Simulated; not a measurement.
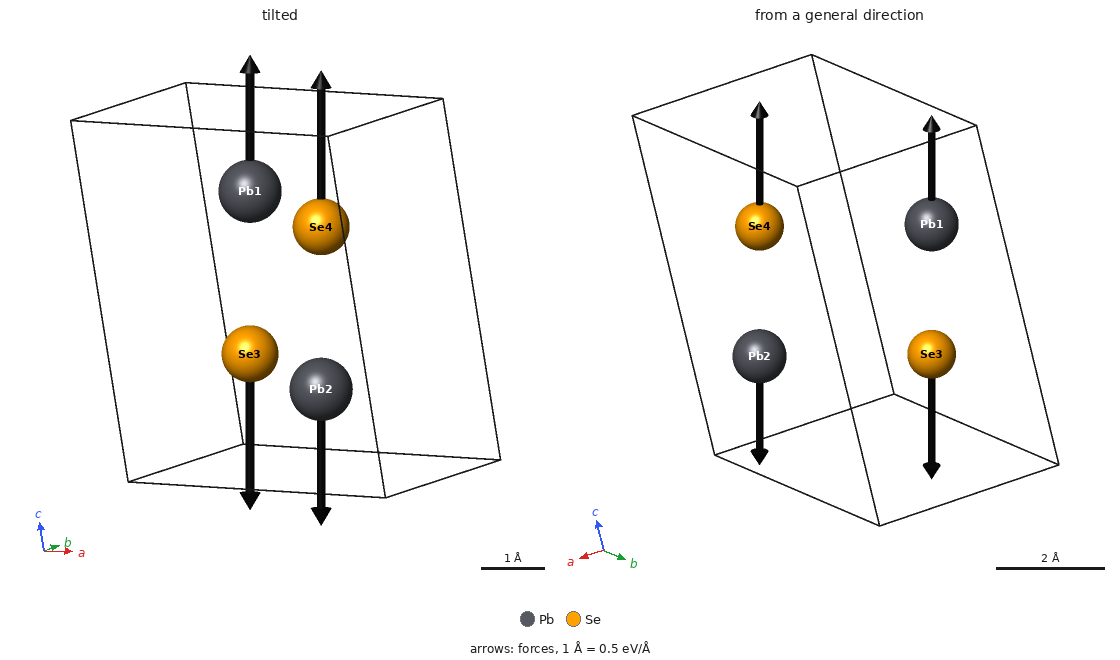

Crystal structure, spheres-only style, seen slightly off an axis and from a general direction. The wireframe shows the cell (the run's own, in a reduced setting). The arrows are the computed forces on the atoms.

System: PbSe. Calculation details: unnamed code, DFT PBEsol, scalar-relativistic, plane waves, PAW; a basis cut at 420 eV, k-points about 0.24 Å⁻¹ apart, Gaussian smearing of 0.02 eV, no spin polarisation.

Q: Are the atoms in equilibrium?

A: No. The atoms still feel forces of up to about 1 eV/Å, far above a usual threshold of 0.01 to 0.03 eV/Å.

Q: Which atom is pushed hardest?

A: Se3 and Se4, about 1 eV/Å.

Q: How large is the mean force on each element?

A: Mean magnitudes: about Pb 0.87 eV/Å, Se 1 eV/Å.

The starting point was a measured structure from the Crystallography Open Database, with elements exchanged, so it need not be a known form of the compound. The cell was then strained or its atoms displaced on purpose. It was run through an electronic-structure code as a DFT input.

Time and hardware: the PBEsol single point behind this (4 atoms in its input) needed 22 s on one thread (processor not recorded). The program was a development build.
